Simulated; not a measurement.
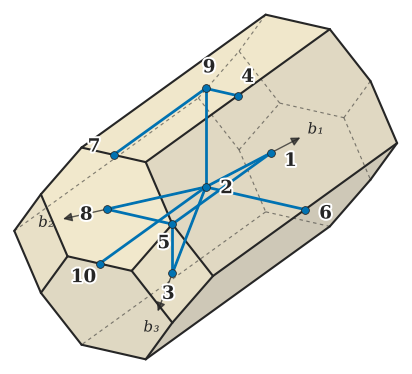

For SrSi, the input geometry of an electronic-structure calculation (not necessarily at equilibrium): the first Brillouin zone of a body-centred orthorhombic lattice (oI; extended symbol oI1) is drawn with its special points numbered. All values are computed from the atomic coordinates in the standard setting (tolerance 0.002 Å).

a = 4.808 Å, b = 12.922 Å, c = 18.061 Å, α = 90.00°, β = 90.00°, γ = 90.00°.

Labels and path follow the convention of Hinuma et al. (2017), as computed by seekpath; the arrows show the directions of the reciprocal primitive vectors b₁, b₂, b₃, in which coordinates are given.

> Give the label and coordinates of each numbered point.

```csv
no.,label,coordinates
1,S,"(1/2, 0, 0)"
2,Γ,"(0, 0, 0)"
3,T,"(0, 0, 1/2)"
4,U₀,"(0.622, 0.378, −0.378)"
5,W,"(1/4, 1/4, 1/4)"
6,Y₀,"(0.378, −0.378, 0.378)"
7,F₂,"(0.268, 0.732, −0.268)"
8,R,"(0, 1/2, 0)"
9,X,"(1/2, 1/2, −1/2)"
10,Σ₀,"(−0.268, 0.268, 0.268)"
```

Run time: the PBE single point behind this (20 atoms in its input) needed 22 min on 4 threads of Arm Neoverse N1. The host was shared, so the time is rough. The program was a development build.
